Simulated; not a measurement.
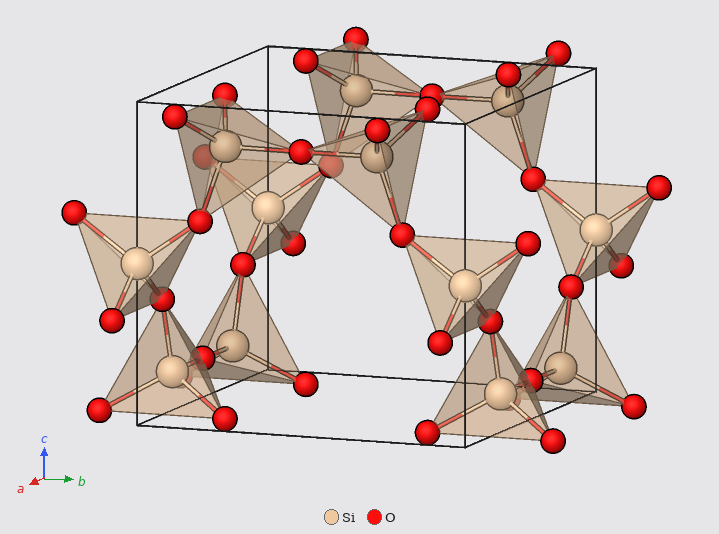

Polyhedral drawing of the structure, looking slightly off an axis. Atoms at the boundary of the simulation cell (the box) are drawn once for each face, edge or corner they touch. Some atoms of the next cells are drawn as well.

Here is the input:
```yaml
crystal:
  lattice:
    - [6.9108089228, 0.0, 0.0]
    - [0.0, 6.9108089228, 0.0]
    - [0.0, 0.0, 6.4201939223]
  atoms:
    - { symbol: Si, position: [0.2694118517, 0.0, 0.1193228791] }
    - { symbol: Si, position: [0.0, 0.7305881483, 0.8806771209] }
    - { symbol: Si, position: [0.0, 0.2694118517, 0.8806771209] }
    - { symbol: Si, position: [0.7305881483, 0.0, 0.1193228791] }
    - { symbol: Si, position: [0.0, 0.0, 0.5] }
    - { symbol: O, position: [0.1917469097, 0.0, 0.3564495933] }
    - { symbol: O, position: [0.0, 0.8082530903, 0.6435504067] }
    - { symbol: O, position: [0.0, 0.1917469097, 0.6435504067] }
    - { symbol: O, position: [0.8082530903, 0.0, 0.3564495933] }
    - { symbol: O, position: [0.1912551029, 0.1912551029, 0.0] }
    - { symbol: O, position: [0.1912551029, 0.8087448971, 0.0] }
    - { symbol: O, position: [0.8087448971, 0.1912551029, 0.0] }
    - { symbol: O, position: [0.8087448971, 0.8087448971, 0.0] }
    - { symbol: O, position: [0.5, 0.0, 0.1205602942] }
    - { symbol: O, position: [0.0, 0.5, 0.8794397058] }
kpoints:
  mp_grid: { grid: [4, 4, 4] }
  band_path:
    path:
      - [[0.0, 0.0, 0.0], [1.064795372476e-52, 0.5, 8.707330828479e-36], [0.5, 0.5, -3.534245621282e-19], [0.0, 0.0, 0.0], [-3.074552981556e-35, -9.843079969718e-52, 0.5], [-3.074552981556e-35, 0.5, 0.5], [0.5, 0.5, 0.5], [-3.074552981556e-35, -9.843079969718e-52, 0.5]]
      - [[1.064795372476e-52, 0.5, 8.707330828479e-36], [-3.074552981556e-35, 0.5, 0.5]]
      - [[0.5, 0.5, -3.534245621282e-19], [0.5, 0.5, 0.5]]
    npoints: 10
hamiltonian:
  xc: pbe
scf:
  occupations: { method: fermi_dirac, width: 0.02 }
  n_extra_bands: 7
output:
  forces: true
  stress: true
  eigenvalues: true
  write_density: true
  write_potential: true
  elf: true
  volumetric_format: npy
```

Theory: DFT, PBE, plane waves, PAW. Numerical settings: a cutoff energy of 420 eV, the zone sampled with 4×4×4 points, Fermi-Dirac smearing of 0.02 eV, no spin polarisation.

**Classify it as metallic or gapped, with the value.**

An insulator at this level, with a gap of 5.62 eV, indirect; the smallest direct gap is 5.67 eV.

**How far is the cell from zero pressure?**

The computed pressure is 3.0 GPa (compressed: it would expand).

The structure comes from a structure listed in the Materials Project. Earlier steps of the study, as a rule a relaxation of our own, may have changed the cell and positions, so they can lie some per cent off the listed ones. It was the input of a calculation with the program.

The PBE band structure behind this (15 atoms in its input) needed 4.9 s (wall time) on one NVIDIA H100 GPU, with 2 threads of AMD EPYC 7R13 (Zen 3). The host was shared, and the program was a development build.
